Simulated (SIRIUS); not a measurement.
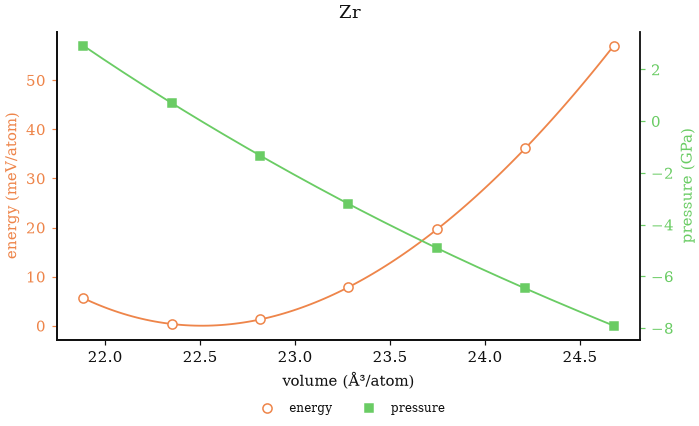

The figure shows the energy and pressure against volume for Zr, space group P6_3/mmc (No. 194).

Cell as given: a = 3.232 Å, b = 3.232 Å, c = 5.147 Å, α = 90.00°, β = 90.00°, γ = 120.00°; 2 atoms.

Method: plane-wave DFT, no spin polarisation; energies at scaled volumes of the given cell, shape and fractions fixed, counted from the fit's minimum, third-order Birch-Murnaghan fit (SIRIUS 7.12.0). Level: PBEsol.

- k mesh: 9×9×5
- occupations: Fermi–Dirac
- smearing width: 0.05 eV
- potentials: dojo sr pbesol 0.4.1 standard
- wave cutoff: 914.8 eV
- density cutoff: 3659 eV

Give the values behind the plot as a table.

```
volume (Å³/atom)  energy (meV/atom)  pressure (GPa)
           21.88               5.62            2.92
           22.35               0.35            0.70
           22.82               1.27           -1.33
           23.28               7.85           -3.20
           23.75              19.62           -4.91
           24.21              36.15           -6.47
           24.68              57.04           -7.91
```

Note: the atomic fractions, and in a volume scan the shape, are frozen while scaling, which makes layered, chain and framework solids too stiff.

The PBEsol equation of state behind this (2 atoms in its input) took 6.9 min of wall time on one thread of Intel Xeon Platinum 8259CL (Skylake/Cascade Lake). The host was shared with other jobs, which can slow a run.
